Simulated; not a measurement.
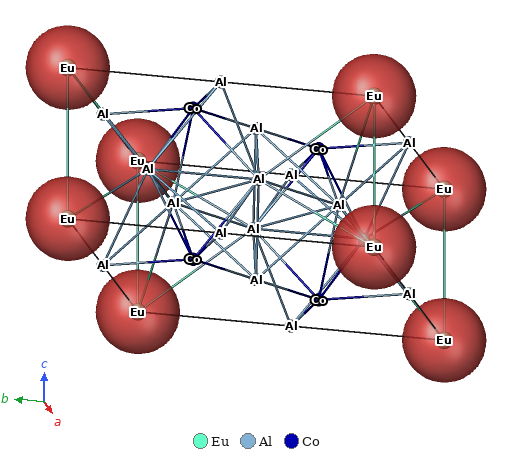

EuAl₉Co₂. Isosurfaces of the spin density (up minus down) at +0.1 (red) and −0.1 e/Å³ (blue), seen at an oblique angle. Sticks mark near contacts.

Space group P6/mmm; no Hubbard U on the f states and no spin–orbit coupling; spin-polarised.

Level of theory: DFT PBE, scalar-relativistic, plane waves, PAW.

Core electrons are frozen (PAW), and the valence fields are smoothed inside the atomic spheres.

```
Eu Al Co
1.0
     7.87888    0.00000    0.00000
    -3.93944    6.82331    0.00000
     0.00000    0.00000    3.88449
Eu Al Co
1 9 2
Cartesian
  0.0000 0.0000 0.0000
  3.9394 0.0000 0.0000
  1.9697 3.4117 0.0000
  -1.9697 3.4117 0.0000
  0.0000 2.9033 1.9422
  5.3647 1.4516 1.9422
  1.4251 5.3717 1.9422
  3.9395 3.9201 1.9422
  -1.4252 5.3717 1.9422
  2.5143 1.4516 1.9422
  0.0000 4.5489 0.0000
  3.9395 2.2744 0.0000
```

**Where is the spin, and how is it ordered?**

The largest spin moments sit on Eu: +6.9 μB in one cell of 12 atoms: parallel main moments, as the calculation's own cell holds one site of this kind. The cell of the calculation (12 atoms) carries 7.0 μB of net spin moment. Only one sign reaches the isovalue.

The PBE cell relaxation behind this (12 atoms in its input) took 56 s of wall time on 8 threads of Arm Neoverse V1, with a peak memory of 1.3 GiB. Command: `dft run input.yaml --threads 8 --pin off --max-ram 14336MiB --backend cpu --events-out ev --progress --plain --runs-dir out`. The host was shared with other jobs. The program was a development build.
